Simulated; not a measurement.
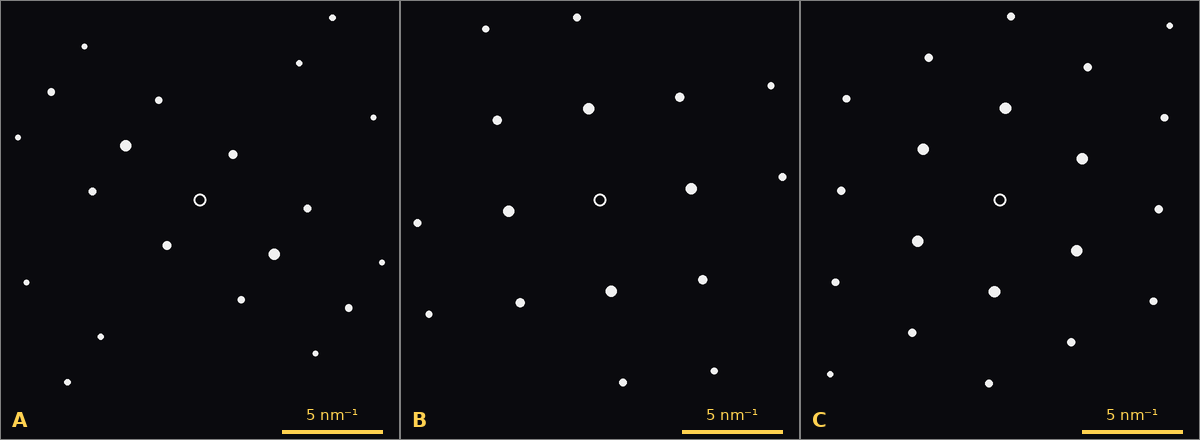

Kinematic zone-axis patterns, calculated for 200 keV electrons with B = 0.5 Å².

All three come from LiGa, space group Fd-3m (No. 227), a = 6.152 Å. Structure: coordinates from a relaxation with the program, DFT PBEsol, scalar-relativistic, plane waves, PAW.

### Assign the zone axes [001], [111], [211] to A, B and C.

A is [211]: rectangular net of -1 1 1 at d = 3.55 Å and 0 -2 2 at d = 2.18 Å, at 90.0°. B is [001]: square net of 2 -2 0 at d = 2.18 Å and 2 2 0 at d = 2.18 Å, at 90.0°. C is [111]: hexagonal net of -2 2 0 at d = 2.18 Å and -2 0 2 at d = 2.18 Å, at 60.0°.

The PBEsol elastic-constant run behind this (4 atoms in its input) took 26 s on 4 threads (processor not recorded). The program was a development build.
